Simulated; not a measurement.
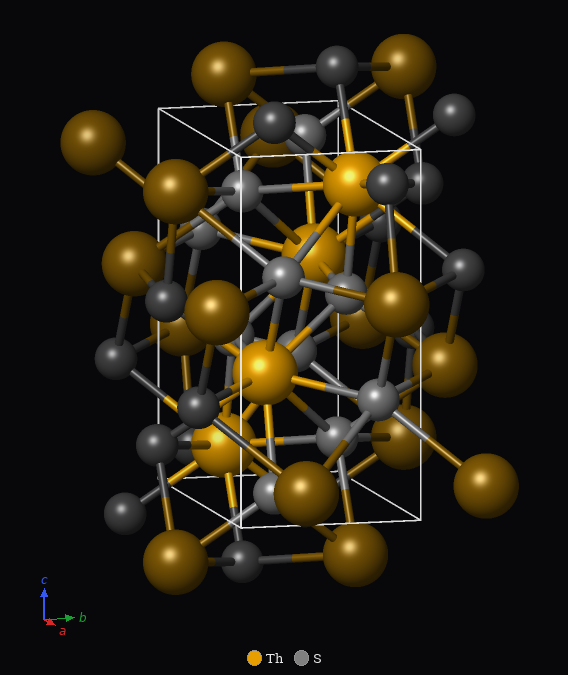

Shown here is a ball-and-stick view of the crystal, taken slightly off an axis. Thin lines show the conventional unit cell, with boundary atoms drawn in all their periodic places. Bonded atoms from the next cells complete the picture, in fainter colours. Cell: a = 7.32 Å, b = 4.30 Å, c = 8.67 Å, α = 90.00°, β = 90.00°, γ = 90.00°.

Note that this is a structure as deposited in the Crystallography Open Database, scaled to 102.0 % of the listed volume, and that it hasn't been relaxed. The program was used for an electronic-structure calculation on it.

**What can be read from this drawing?**

The material is ThS₂. It belongs to space group Pnma (No. 62) and has a primitive orthorhombic lattice. Counting shared atoms by their share gives 4 Th, 8 S, or 12 atoms. About every Th there are nine S at about 2.8 to 3.3 Å. S takes two kinds of site: 4c with four Th in a distorted tetrahedral arrangement at about 2.8 to 2.9 Å; 4c with five Th at about 3.0 to 3.3 Å. The bonds build a three-dimensional framework.

Computational set-up: unnamed code, DFT, PAW plane waves, r2SCAN, wavefunction cutoff 500 eV, the zone sampled with 4×6×3 points, cold smearing of 0.089 eV, no spin polarisation.

**Classify it as metallic or gapped, with the value.**

A semiconductor at this level, with a gap of 1.32 eV on the k-mesh.

**State the Bader charges by element.**

Th +2.40 e; S -1.22 to -1.17 e.

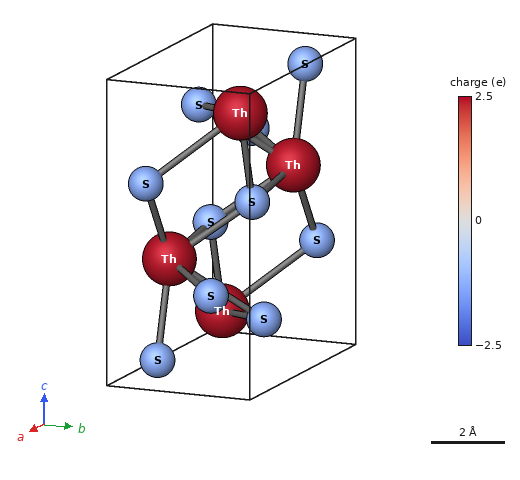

The atoms coloured by those charges. The run's cell of 12 atoms is drawn.

**Are forces and stress small enough to call this relaxed?**

No. The largest force is 0.12 eV/Å, on Th. The pressure is -0.8 GPa, so the cell would contract.

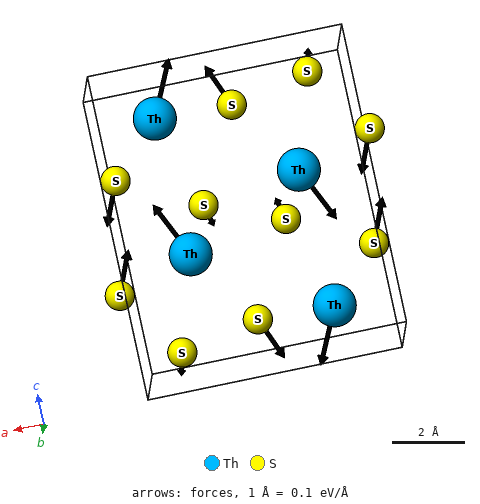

The forces as arrows. The run's cell of 12 atoms is drawn.

Timing: the run behind this (12 atoms in its input) took 3.2 min of wall time on one thread (processor not recorded). The program was a development build.
